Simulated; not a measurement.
## MoSe₂: single-point calculation

System: MoSe₂ (P6₃/mmc, 6 atoms in the cell).
Method: DFT, PBE, plane waves, PAW, spin-orbit coupling.

The structure derives from an entry of the Crystallography Open Database.

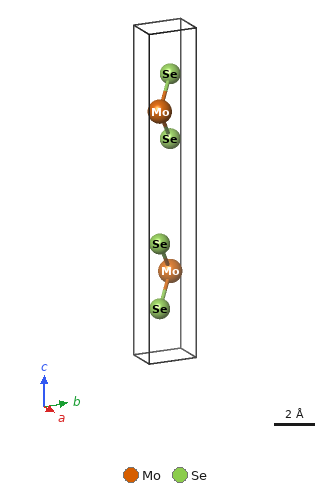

**Figure 1.** The structure as given in the input (ball-and-stick view of the cell of the calculation, seen slightly off an axis). An atom can appear more than once, as a periodic image. Near neighbours in the periodic cell (some may lie outside the picture): Mo has 6 Se at 2.54 Å; Se has 3 Mo at 2.54 Å.

## The input
```yaml
crystal:
  lattice:
    - [3.314756640371, 0.0, 0.0]
    - [-1.657378320186, 2.870663457925, 0.0]
    - [0.0, 0.0, 16.9611278432]
  atoms:
    - { symbol: Mo, position: [0.3333333333333, 0.6666666666667, 0.25], spin: 2.0, spin_axis: [0.0, 0.0, 1.0] }
    - { symbol: Mo, position: [0.6666666666667, 0.3333333333333, 0.75], spin: 2.0, spin_axis: [0.0, 0.0, 1.0] }
    - { symbol: Se, position: [0.3333333333333, 0.6666666666667, 0.6515408902] }
    - { symbol: Se, position: [0.6666666666667, 0.3333333333333, 0.1515408902] }
    - { symbol: Se, position: [0.3333333333333, 0.6666666666667, 0.8484591098] }
    - { symbol: Se, position: [0.6666666666667, 0.3333333333333, 0.3484591098] }
basis:
  ecutwfc: 420
  ecutrho_ratio: 4
kpoints:
  mp_grid: { grid: [8, 8, 2] }
hamiltonian:
  xc: pbe
scf:
  max_iter: 75
output:
  forces: true
  stress: true
magnetization:
  noncollinear: true
  spin_orbit: true
```

Launched with:
```bash
dft run input.yaml --threads 4 --pin off --max-ram 7168MiB --backend cpu --events-out ev --progress --plain --runs-dir out
```

## Output
```
Error: YAML parse error: `scf.occupations.method` is required: fixed only where the cell keeps a band gap throughout the run, explicit beside scf.occupations.values (under evaluate: without them), else a smearing such as fermi_dirac (scf.occupations.width is optional; its entry in the input reference gives the default)
```

## What the run reported

```json
{"quantity": "outcome", "value": "refused by the program"}
{"quantity": "space group (tolerance 0.01 Å)", "value": "P6₃/mmc (194)"}
{"quantity": "hardware", "value": "4 threads of Arm Neoverse V1, 24 GiB of memory available, shared host"}
```

## What went wrong

The input was spoiled on purpose: no occupation method (`scf.occupations`). The program refused the input: “YAML parse error: `scf.occupations.method` is required: fixed only where the cell keeps a band gap throughout the run, explicit beside scf.occupations.values (under evaluate: without them), else a smearing such as fermi_dirac (scf.occupations.width is optional; its entry in the input reference gives the default)”

Cost: the run behind this (6 atoms in its input) lasted 0.02 s of wall time on 4 threads of Arm Neoverse V1. The machine was shared, and the program was a development build.
